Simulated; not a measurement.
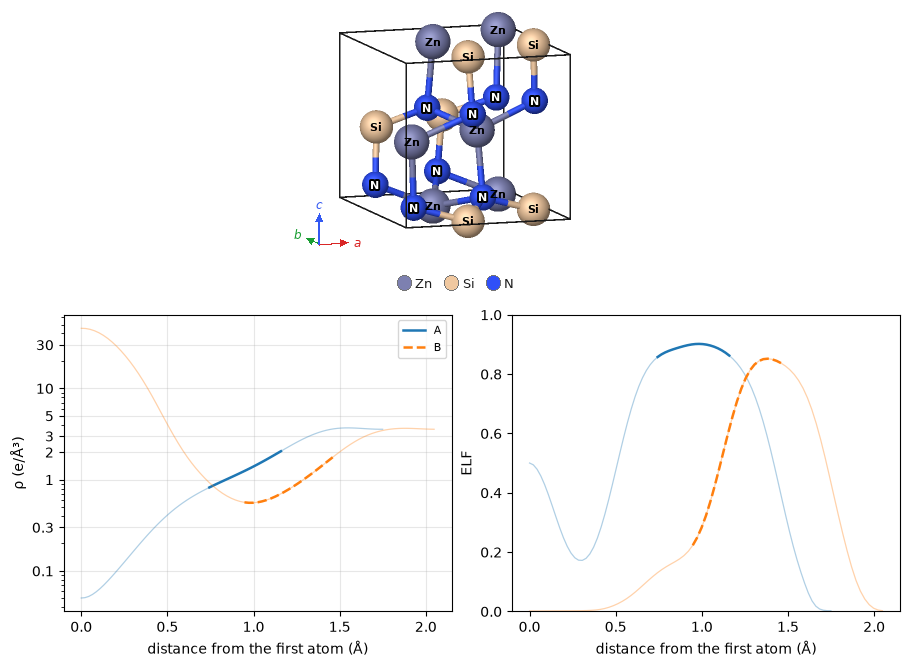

*ZnSiN2. Valence electron density and ELF along straight lines between neighbouring atoms. Thin, pale parts lie inside the atomic spheres. The structure is drawn too.*

Space group Pna2₁; a cell that goes back to a database of computed crystals (as listed there, or changed since), not necessarily the ambient phase.

All numbers below come from DFT PBE, scalar-relativistic, plane waves, PAW.

The density is the valence pseudo-density of a PAW calculation; it isn't the true density close to the nuclei.

Which curve belongs to which contact (Si–N and Zn–N)? The first atom named is at distance zero.

Answer. Curve A: Si–N (1.75 Å): ρ is about 1.1 e/Å³ halfway; the ELF peaks at about 0.90 between the atoms: a polar covalent bond. Curve B: Zn–N (2.05 Å): ρ at the midpoint is about 0.57 e/Å³; the ELF peaks at about 0.85 in the valence shell of N, 0.7 Å from its nucleus, and is about 0.30 at the midpoint.

The run behind this (16 atoms in its input) took 14 s on 4 threads of Intel Xeon at 2.6 GHz (Ice Lake), with a peak memory of 0.76 GiB. The host was shared with other jobs. The program was a development build.
